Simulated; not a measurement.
**Zr2Au: densities and their changes**

Space group I4/mmm.

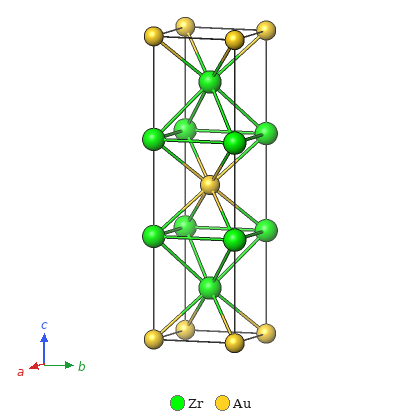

The conventional cell.

```xyz
6
Lattice="3.2720 0.0000 0.0000 0.0000 3.2720 0.0000 0.0000 0.0000 11.5000" Properties=species:S:1:pos:R:3 pbc="T T T"
Zr    0.0000    0.0000    3.9100
Zr    1.6360    1.6360    9.6600
Zr    1.6360    1.6360    1.8400
Zr    0.0000    0.0000    7.5900
Au    0.0000    0.0000    0.0000
Au    1.6360    1.6360    5.7500
```

The calculation used DFT PBEsol, scalar-relativistic, plane waves, PAW.

Core electrons are frozen (PAW), so the maps are meaningful between the atoms, not at the nuclei.

### 1. Bonding charge

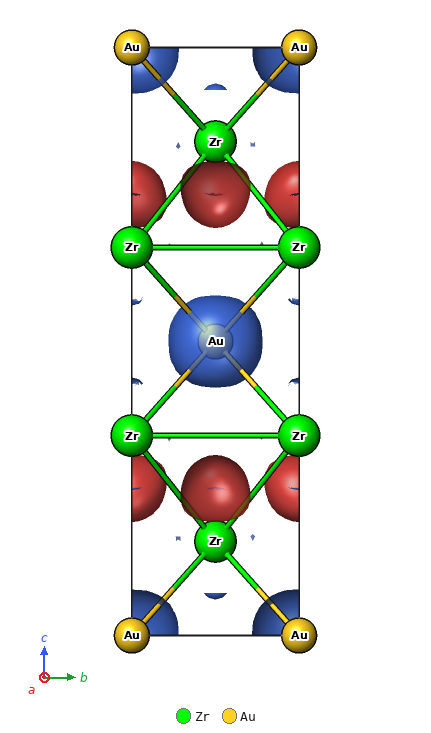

Deformation density (self-consistent density less superposed neutral spherical atoms): red surfaces at +0.04 and blue ones at −0.04 e/Å³, in the conventional cell seen along the a axis (the regions close to the nuclei are left out). Cores are masked to 1.0 Å (Zr) and 0.9 Å (Au).

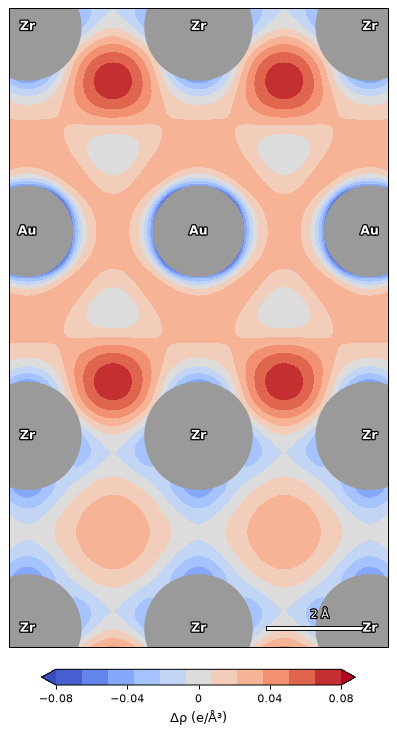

Second picture: a map on the (010) plane of the conventional cell, with grey discs over the atomic cores.

> Describe the bonding charge.

Au–Zr (2.96 Å): Δρ is +0.03 e/Å³ at the midpoint (this contact isn't in the plane drawn).
Zr–Zr (3.10 Å): Δρ is +0.012 e/Å³ at the midpoint (this contact isn't in the plane drawn).
Au–Au (3.27 Å): Δρ is +0.03 e/Å³ at the midpoint.
Over the whole cell, outside the masked cores, the largest gain, 0.07 e/Å³, lies 1.9 Å from a zirconium nucleus, and the largest loss lies at the edge of the masked core of Au.
The rearranged charge, half the integral of |Δρ|, is about 0.26 e an atom.

### 2. Change of volume

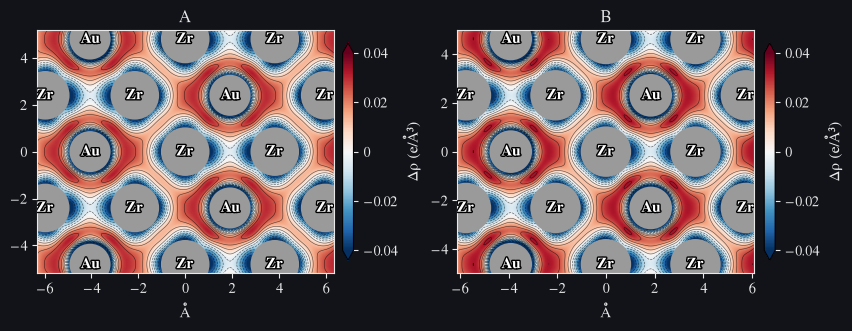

Zr2Au: deformation density on the (11̄0) plane of the conventional cell at two volumes, with the same fractional coordinates and one colour scale. Grey discs cover the cores.

> How do the two volumes compare, and how does the bonding charge respond?

A is the larger cell: A has 112 % of the volume of B.
- From B to A, Au–Zr goes from 2.96 to 3.07 Å, and Δρ at its midpoint from +0.03 to +0.02 e/Å³.
- The pressure is 0 GPa in B and −12 GPa in A.
- The rearranged charge is 0.26 e an atom in B and 0.27 e in A.

### 3. Moving an atom

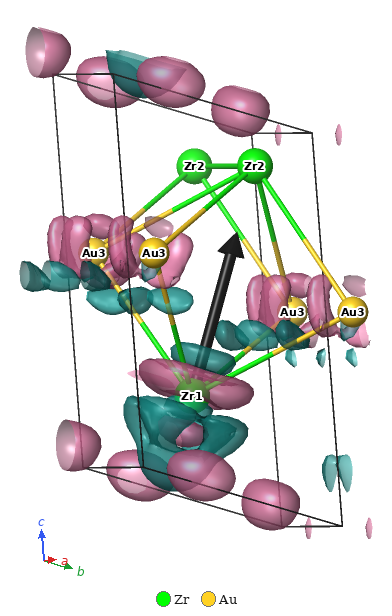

Zr1 was moved by 0.05 Å along [1 1 2] in the axes of the cell drawn (arrow, not to scale). Change of the density less the rigid motion of the neutral atom's own density: teal surfaces at +0.003 and pink ones at −0.003 e/Å³, in the cell of the calculation (origin moved) seen at an oblique angle.

> Describe the electronic response.

About 0.04 e is rearranged in the cell. Outside the cores the largest gain lies at the edge of the masked core of Zr, and the largest loss, 0.004 e/Å³, lies 1.8 Å from a zirconium nucleus.

> What restoring force does the calculation give for this move?

The force on it changes by 0.40 eV/Å along the move, against it: a stiffness of about 8 eV/Å² for this sublattice shift.

### 4. Putting it together

The two pressures give a mean stiffness −ΔP/Δln V of about 104 GPa over this range, with the atoms held at their fractional positions.

Run times: 50 s (base cell), 47 s (scaled cell) and 51 s (moved atom), on 1 thread of Arm Neoverse N1 (shared host).
